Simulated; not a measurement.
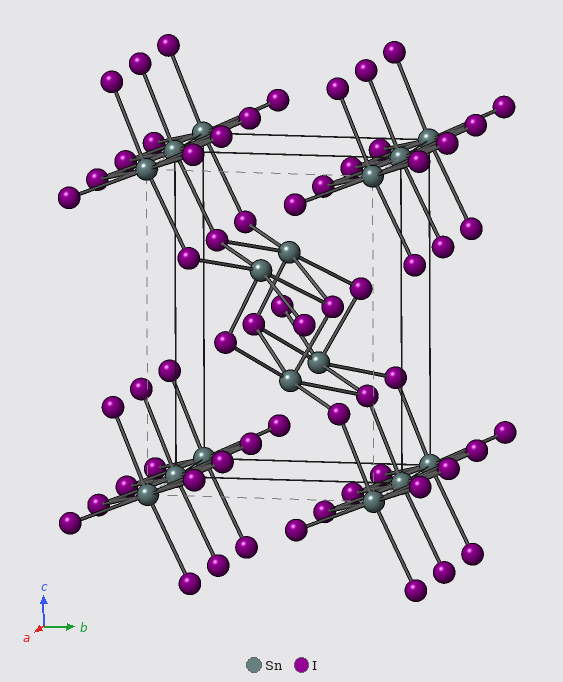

Drawn in the ball-and-stick manner and seen slightly off an axis. Shown are 2×1×1 repeats of the unit cell, one of them outlined in solid lines. A few atoms beyond the faces are included.

SnI₂, a = 4.46 Å, b = 7.65 Å, c = 11.12 Å, α = 92.57°, β = 89.04°, γ = 106.24°.

All computed values are from DFT PBE, scalar-relativistic, plane waves, PAW. Settings: plane waves to 420 eV, a 6×4×4 grid in reciprocal space, Gaussian smearing of 0.02 eV, no spin polarisation.

Predict the gap.

Answer. A semiconductor at this level, with a gap of 1.81 eV on the k-mesh (the true edges may lie between mesh points, so the gap can be somewhat smaller).

Which way would the volume go on relaxing?

Answer. The computed pressure is 1.2 GPa (compressed: it would expand).

The structure was taken from a structure listed in the Materials Project. The cell was then strained or its atoms displaced on purpose. The program was used for an electronic-structure calculation on it.

At this level of theory the cell isn't at rest (force components up to 1.0 eV/Å), so its distances can differ from those at equilibrium, the more so the softer the solid.

Run time: the PBE single point behind this (9 atoms in its input) took 95 s of wall time on 2 threads of Intel Xeon Platinum 8175M (Skylake/Cascade Lake), with a peak memory of 1.4 GiB. Launch command: `dft run input.yaml --threads 2 --pin off --max-ram 3584MiB --backend cpu --events-out ev --progress --plain --runs-dir out`. The host was shared, and the program was a development build.
